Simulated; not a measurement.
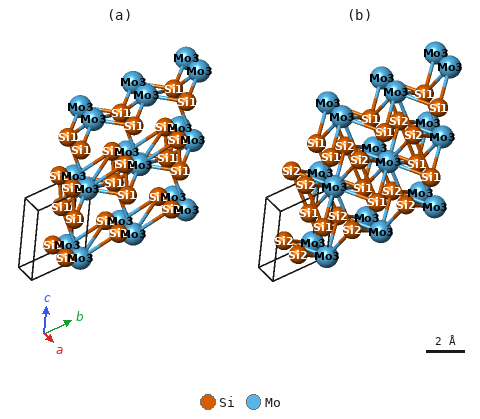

The structure of crystalline Si$_{2}$Mo (set up in P1) before (left) and after (right) a relaxation, at one scale.

The picture is a ball-and-stick view of the cell of the calculation, reduced to other axes, repeated 2 × 3 × 2 with one cell outlined, seen slightly off an axis. Lengths and directions refer to the drawn axes.

Case: all atoms moved at random, sigma 0.4 Å for each component, cell strained at random, sigma 0.03; relaxed back.

Theory: DFT PBE, scalar-relativistic, plane waves, PAW. Settings: plane-wave cutoff 420 eV; k-point mesh 14 × 14 × 14; occupations gaussian; smearing width 0.15 eV; no spin polarisation; cell and atoms relaxed; force threshold 0.01 eV/Å; at most 80 steps.

Describe what moved and what it gained.

Answer. Over 8 accepted moves (10 points after the start) the energy falls by 5833 meV per atom. The largest force component goes from 38 to 0.0001 eV/Å. The pressure goes from 182.08 to 0.00 GPa. At 2 points the geometry stayed and the basis and grid were re-selected for the new cell (energy shift of 0.8 meV per atom at most each time). The atom that moves furthest relative to the cell is Si2 (0.68 Å along [0 −3 2]). Largest moves by element: Si 0.68 Å, Mo 0.34 Å. The volume changes by +12.8 %, with a 2.939 → 3.217 Å (+9.4 %), b 3.152 → 3.217 Å (+2.1 %), c 4.443 → 4.547 Å (+2.3 %), α 69.5° → 69.3°, β 70.8° → 69.3°. Among the contacts that change: Si1–Si2 3.069 → 4.134 Å, Si2–Mo3 1.644 → 2.619 Å, Si1–Si2 (another image) 1.711 → 2.596 Å, Si1–Si2 (another image) 3.502 → 2.640 Å. New near contacts form, among them: Si2–Mo3 (3.24 → 2.64 Å). Among the angles between lasting bonds that change: Mo3–Si2–Mo3 102.3° → 75.8°, Si2–Si1–Mo3 86.5° → 60.3°, Si2–Si1–Mo3 81.3° → 60.3°. The space group (tolerance 0.01 Å) goes from P1 (No. 1) to I4/mmm (No. 139). Cost: 5.4 min on 2 threads of Intel(R) Xeon(R) Platinum 8375C CPU @ 2.90GHz (Ice Lake), with other jobs on the host, peak memory 1.3 GiB.
